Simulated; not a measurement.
K$_{2}$ThCu$_{2}$S$_{4}$ (C2/m, No. 12): coordinates from a relaxation at fixed volume with DFT PBEsol, scalar-relativistic, plane waves, PAW.

```yaml
crystal:
  lattice:
    - [14.35604, 0.00000, 0.00000]
    - [0.00000, 3.96194, 0.00000]
    - [-2.57234, 0.00000, 7.08121]
  atoms:
    - { symbol: K, position: [0.63781, 0.50000, 0.56681] }
    - { symbol: K, position: [0.86219, 0.00000, 0.43319] }
    - { symbol: Th, position: [0.00000, 0.00000, 0.00000] }
    - { symbol: Cu, position: [0.81971, 0.50000, 0.01203] }
    - { symbol: Cu, position: [0.68029, 0.00000, 0.98797] }
    - { symbol: S, position: [0.97676, 0.50000, 0.23964] }
    - { symbol: S, position: [0.52324, 0.00000, 0.76036] }
    - { symbol: S, position: [0.70331, 0.50000, 0.17275] }
    - { symbol: S, position: [0.79669, 0.00000, 0.82725] }
    - { symbol: K, position: [0.13781, 0.00000, 0.56681] }
    - { symbol: K, position: [0.36219, 0.50000, 0.43319] }
    - { symbol: Th, position: [0.50000, 0.50000, 0.00000] }
    - { symbol: Cu, position: [0.31971, 0.00000, 0.01203] }
    - { symbol: Cu, position: [0.18029, 0.50000, 0.98797] }
    - { symbol: S, position: [0.47676, 0.00000, 0.23964] }
    - { symbol: S, position: [0.02324, 0.50000, 0.76036] }
    - { symbol: S, position: [0.20331, 0.00000, 0.17275] }
    - { symbol: S, position: [0.29669, 0.50000, 0.82725] }
```

### What will an integrated-DPC-like image along [110] show? Simulated as the projected potential of neutral atoms (B = 0.3 Å²) blurred by a 0.50 Å probe, the thin-sample limit of integrated differential phase contrast. Shot noise was added.

The columns repeat on an oblique net of 3.82 × 7.11 Å with an angle of 96° (plane group p2). The brightest columns hold 1 Th per repeat; in falling brightness follow 1 Cu (about 40 %), 1 K (about 35 %), 1 S (about 30 %). Brightness is counted from the darkest point of the image. The shortest distance between visible columns is 1.11 Å in projection (between S columns). Along the beam the structure repeats every 7.45 Å (by the cell; the image doesn't show it).

| column | atoms along the beam per repeat | peak brightness |
| --- | --- | --- |
| Th | 1 Th | 100 % |
| Cu | 1 Cu | 40 % |
| K | 1 K | 35 % |
| S | 1 S | 30 % |

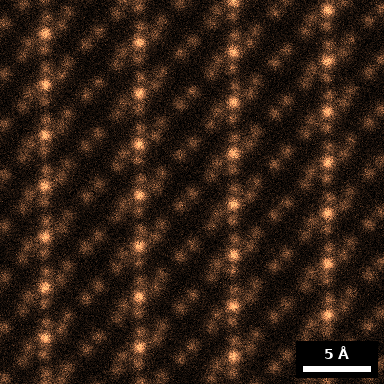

The simulated image.

Run time: the PBEsol fixed-volume relaxation behind this (9 atoms in its input) took 19 s on 8 threads of Arm Neoverse V2. Launch command: `dft run input.yaml --threads 8 --pin off --max-ram 12288MiB --backend cpu --events-out ev --progress --plain --runs-dir out`. The host was shared, so the time is rough. The program was a development build.
